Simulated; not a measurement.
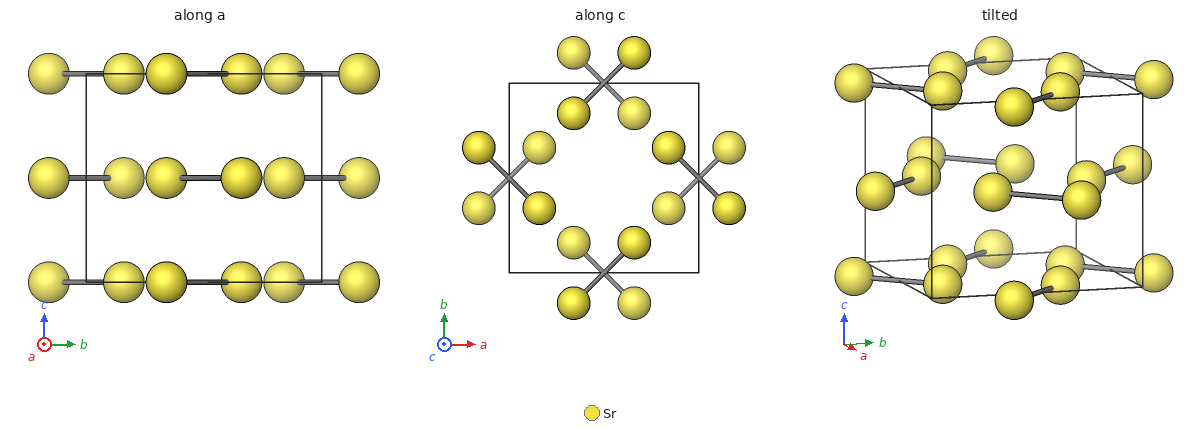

An orthographic ball-and-stick view of the structure, along the a axis, along the c axis and slightly off an axis. The wireframe shows the conventional unit cell. Finite groups of bonded atoms are drawn whole.

The lattice constants are a = 8.195 Å, b = 8.195 Å, c = 7.263 Å, α = 90.00°, β = 90.00°, γ = 90.00°.

Bonding distances used: Sr–Sr up to 4.14 Å (cut-off distances).

How many atoms does the cell contain?

8 (strontium), counting shared atoms by their share.

Which Bravais lattice does it have?

Body-centred tetragonal.

Identify the space group.

I4/mcm (No. 140), with Sr on 8h.

Provenance: a structure listed in the Materials Project. The cell was then strained or its atoms displaced on purpose. It was run through an electronic-structure code as a DFT input.

Run time: the PBEsol single point behind this (4 atoms in its input) needed 16 s (wall time) on one thread (processor not recorded). The program was a development build.
